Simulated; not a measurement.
# N: a failed or faulty run and its cure

System: N (2 atoms in the cell).
Method of run A: DFT, PBE, all-electron LAPW, no spin polarisation.

The structure derives from an entry of the Crystallography Open Database. The run did not end well. Text and figures count atoms from 1; the logs count them from 0 in places.

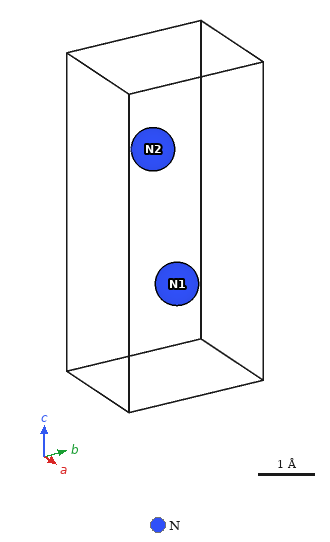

Figure 1. The input geometry (ball-and-stick view of the cell of the calculation, seen slightly off an axis; atoms are numbered from 1 in the order of the input). An atom can appear more than once, as a periodic image.

## Input, run A
```yaml
crystal:
  lattice:
    - [3.6290016496, 0.0, 0.0]
    - [-1.8145008248, 3.142807619, 0.0]
    - [0.0, 0.0, 5.89]
  atoms:
    - { symbol: "N", position: [0.3333333333, 0.6666666667, 0.25] }
    - { symbol: "N", position: [0.6666666667, 0.3333333333, 0.75] }
kpoints:
  mp_grid: { grid: [10, 10, 5] }
scf:
  occupations: { method: cold, width: 0.15 }
  mixing: { algorithm: anderson, beta: 0.005, ndim: 1 }
  max_iter: 100
hamiltonian:
  xc: pbe
  pseudopotentials: { kind: all_electron, lapw: { basis_error: 0.0005 } }
output:
  forces: true
  stress: true
  eigenvalues: true
```

Command:
```bash
dft run input.yaml --threads 1 --pin off --max-ram 2048MiB --backend cpu --events-out ev --progress --plain --runs-dir out
```

Hardware: 1 thread of Arm Neoverse V1, 112 GiB of memory available, shared host.

## Output, shortened to warnings, some set-up lines, iterations and results (run A)
```
Error: did not converge after 100 iterations: onsite_residual = 4.82e-2 (threshold 1.00e-7), under the density mixer `anderson`; raise `scf.max_iter`, which need not help a stalled SCF, or adjust the mixing (`scf.mixing`) or, under a smearing, its width (`scf.occupations.width`, in either direction: another width is another result); this SCF holds its density and magnetisation to the symmetry …
Basis set: ecut = 117.25515924790751 eV, 197 PW (Γ), exchange–correlation at level 2
Symmetry: 24 space group operations
k-points: 42 of 500
Initial density: superposition of atomic densities (chi_scale 0.1, normalization cell)
[...]
SCF iter   1: F=—  HF=-2965.435629 eV  |F-HF|=—  |Δ(HF+E_count)|=         —  Δρ=1.94e-3  dr2=2.21e-3  ethr=2.15e-5  ⟨swp⟩=3.9  Hψ=3220  notcnv=0
SCF iter   2: F=—  HF=-2965.434639 eV  |F-HF|=—  |Δ(HF+E_count)|=   9.90e-4  S|Δr|=    0.00e0  Δρ=1.94e-3  dr2=2.21e-3  ethr=2.15e-5  ⟨swp⟩=2.0  Hψ=1193  notcnv=0
SCF iter   3: F=—  HF=-2965.433656 eV  |F-HF|=—  |Δ(HF+E_count)|=   9.83e-4  S|Δr|=    0.00e0  Δρ=1.94e-3  dr2=2.21e-3  ethr=2.15e-5  ⟨swp⟩=2.0  Hψ=1193  notcnv=0
SCF iter   4: F=—  HF=-2965.432687 eV  |F-HF|=—  |Δ(HF+E_count)|=   9.69e-4  S|Δr|=    0.00e0  Δρ=1.94e-3  dr2=2.20e-3  ethr=2.15e-5  ⟨swp⟩=2.0  Hψ=1193  notcnv=0
SCF iter   5: F=—  HF=-2965.431731 eV  |F-HF|=—  |Δ(HF+E_count)|=   9.56e-4  S|Δr|=    0.00e0  Δρ=1.94e-3  dr2=2.20e-3  ethr=2.15e-5  ⟨swp⟩=2.0  Hψ=1193  notcnv=0
[... 90 lines ...]
SCF iter  96: F=—  HF=-2965.384256 eV  |F-HF|=—  |Δ(HF+E_count)|=   2.41e-4  S|Δr|=    0.00e0  Δρ=1.77e-3  dr2=1.84e-3  ethr=1.85e-5  ⟨swp⟩=2.0  Hψ=1196  notcnv=0
SCF iter  97: F=—  HF=-2965.384019 eV  |F-HF|=—  |Δ(HF+E_count)|=   2.37e-4  S|Δr|=    0.00e0  Δρ=1.77e-3  dr2=1.84e-3  ethr=1.84e-5  ⟨swp⟩=2.0  Hψ=1196  notcnv=0
SCF iter  98: F=—  HF=-2965.383786 eV  |F-HF|=—  |Δ(HF+E_count)|=   2.33e-4  S|Δr|=    0.00e0  Δρ=1.77e-3  dr2=1.83e-3  ethr=1.84e-5  ⟨swp⟩=2.0  Hψ=1196  notcnv=0
SCF iter  99: F=—  HF=-2965.383557 eV  |F-HF|=—  |Δ(HF+E_count)|=   2.29e-4  S|Δr|=    0.00e0  Δρ=1.77e-3  dr2=1.83e-3  ethr=1.83e-5  ⟨swp⟩=2.0  Hψ=1196  notcnv=0
SCF iter 100: F=—  HF=-2965.383419 eV  |F-HF|=—  |Δ(HF+E_count)|=   1.38e-4  S|Δr|=    0.00e0  Δρ=1.76e-3  dr2=1.82e-3  ethr=1.83e-5  ⟨swp⟩=2.0  Hψ=1196  notcnv=0
Error: did not converge after 100 iterations: onsite_residual = 4.82e-2 (threshold 1.00e-7), under the density mixer `anderson`; raise `scf.max_iter`, which need not help a stalled SCF, or adjust the mixing (`scf.mixing`) or, under a smearing, its width (`scf.occupations.width`, in either …
```

Diagnose this run and give a change of the input that cures it.

A setting was made wrong on purpose: mixing far too weak (`scf.mixing`). So small a step barely moves the density in each iteration. The run did not converge: “did not converge after 100 iterations: onsite_residual = 4.82e-2 (threshold 1.00e-7), under the density mixer `anderson`; raise `scf.max_iter`, which need not help a stalled SCF, or adjust the mixing (`scf.mixing`) or, under a smearing, its width (`scf.occupations.width`, in either direction: another width is another result) …” Its last values aren't those of a finished run.

A run of the same system that converges differs from this input as follows (lines with − go, lines with + come):
```diff
-  mixing: { algorithm: anderson, beta: 0.005, ndim: 1 }
-  max_iter: 100
```

## Output, shortened to warnings, some set-up lines, iterations and results (run B)
```
Basis set: ecut = 117.25515924790751 eV, 197 PW (Γ), exchange–correlation at level 2
Symmetry: 24 space group operations
k-points: 42 of 500
Initial density: superposition of atomic densities (chi_scale 0.1, normalization cell)
[...]
SCF iter   1: F=—  HF=-2965.435629 eV  |F-HF|=—  |Δ(HF+E_count)|=         —  Δρ=1.94e-3  dr2=2.21e-3  ethr=2.15e-5  ⟨swp⟩=3.9  Hψ=3220  notcnv=0
SCF iter   2: F=—  HF=-2965.374812 eV  |F-HF|=—  |Δ(HF+E_count)|=   6.08e-2  S|Δr|=    0.00e0  Δρ=2.26e-3  dr2=2.94e-3  ethr=2.15e-5  ⟨swp⟩=3.0  Hψ=1484  notcnv=0
SCF iter   3: F=—  HF=-2965.374772 eV  |F-HF|=—  |Δ(HF+E_count)|=   3.94e-5  S|Δr|=    0.00e0  Δρ=6.09e-4  dr2=2.15e-4  ethr=2.15e-5  ⟨swp⟩=3.0  Hψ=1410  notcnv=0
SCF iter   4: F=—  HF=-2965.376918 eV  |F-HF|=—  |Δ(HF+E_count)|=   2.15e-3  S|Δr|=    0.00e0  Δρ=1.33e-4  dr2=1.63e-5  ethr=1.64e-7  ⟨swp⟩=2.0  Hψ=2302  notcnv=0
SCF iter   5: F=—  HF=-2965.376934 eV  |F-HF|=—  |Δ(HF+E_count)|=   1.60e-5  S|Δr|=    0.00e0  Δρ=4.33e-5  dr2=1.23e-6  ethr=1.63e-7  ⟨swp⟩=3.0  Hψ=1262  notcnv=0
SCF iter   6: F=-2965.376976 eV  HF=-2965.376975 eV  |F-HF|=2.29e-7  |Δ(HF+E_count)|=   4.12e-5  S|Δr|=    0.00e0  Δρ=4.89e-6  dr2=1.54e-8  ethr=1.23e-8  ⟨swp⟩=3.0  Hψ=1497  …
SCF 1 converged in 6 iterations: F = -2965.376976 eV  dr2 = 1.54e-8
SCF converged after 6 iterations
Stability not checked: this state was not tested for a lower state beside it, because cold or Methfessel-Paxton smearing, or corrected tetrahedra, fill the levels in a way that the test cannot read (fill_not_monotonic; see scf.lower_state_search)
Free energy (F): -2965.376976 eV
Harris-Foulkes:  -2965.376975 eV  (|F-HF|=2.29e-7)
Internal energy: -2965.355226 eV  (E = F + TS)
E sigma→0 (E₀):  -2965.369726 eV
Entropy (-TS):   -0.021750 eV (-10.875 meV/atom)
Fermi energy:    -4.175072 eV
--- Per-component energies (eV) ---
  E_band       = -90.818446
  E_kinetic    = 2950.568369
  E_xc         = -355.887283
  E_electrostatic = -5560.036313  (all electrons and nuclei)
  E_smearing   = -0.021750  (= −TS)
  E_closure    = 0.000000  (closes the sum)
  E_atoms      = -2963.485030  (free atoms, spherical and without spin; not in F)
  Σ components = -2965.376976   (vs F -2965.376976, Δ=0.00e0)
  Basis errors (estimates in eV, not in F): energy 4.7e-5 per atom: plane waves 4.4e-5 (3.0e-5 summed), levels above the bands 0.0e0, relativity 9.4e-10, radial functions 3.0e-6, core shells 1.2e-11; eigenvalues (radial functions only) 7.9e-5; not estimated: angular momenta, meshes, grids; target …
--- Forces (eV/Å), atoms counted from 1 ---
  atom   1  N      0.00000000    -0.00000000     0.00000000
  atom   2  N     -0.00000000     0.00000000     0.00000000
  max |Σ_I F_I| component: 5.78e-19 eV/Å
--- Stress (GPa, compression-positive) ---
       -7.185356       0.000000       0.000000
       -0.000000      -7.185356       0.000000
        0.000000       0.000000      -7.222224
  P = ⅓ Tr σ = -7.1976 GPa (-71.976 kbar)
```

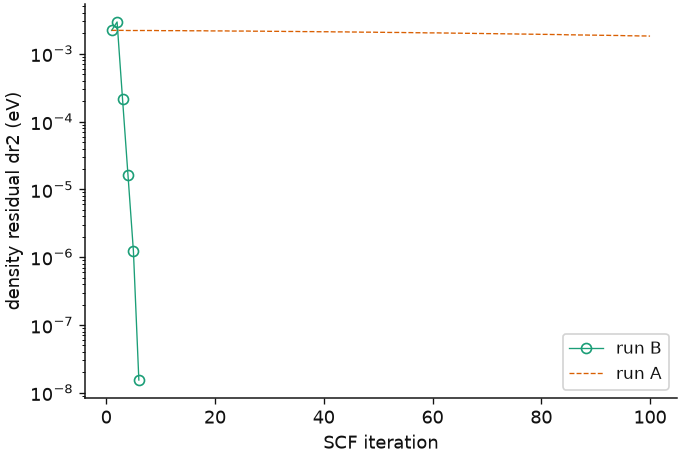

Figure 2. Convergence of the two runs: density residual dr2 against the SCF iteration. Run B takes 6 iterations in all, and run A stops after 100.

## The two runs side by side

| quantity | run A | run B |
| --- | --- | --- |
| outcome | not converged | converged |
| free energy per atom (eV) | – | −1482.6885 |
| pressure (GPa) | – | −7.20 |
| volume per atom (Å³) | – | 33.59 |
| largest force (eV/Å) | – | 0.000 |
| SCF iterations | – | 6 |
| irreducible k-points | – | 42 |
| plane waves at Γ | – | 197 |
| wall time (shared host) | 22 s | 3.7 s |

Notes on run B: The cell is under a tension of 7.2 GPa at this level, so it is not at its volume of zero pressure.
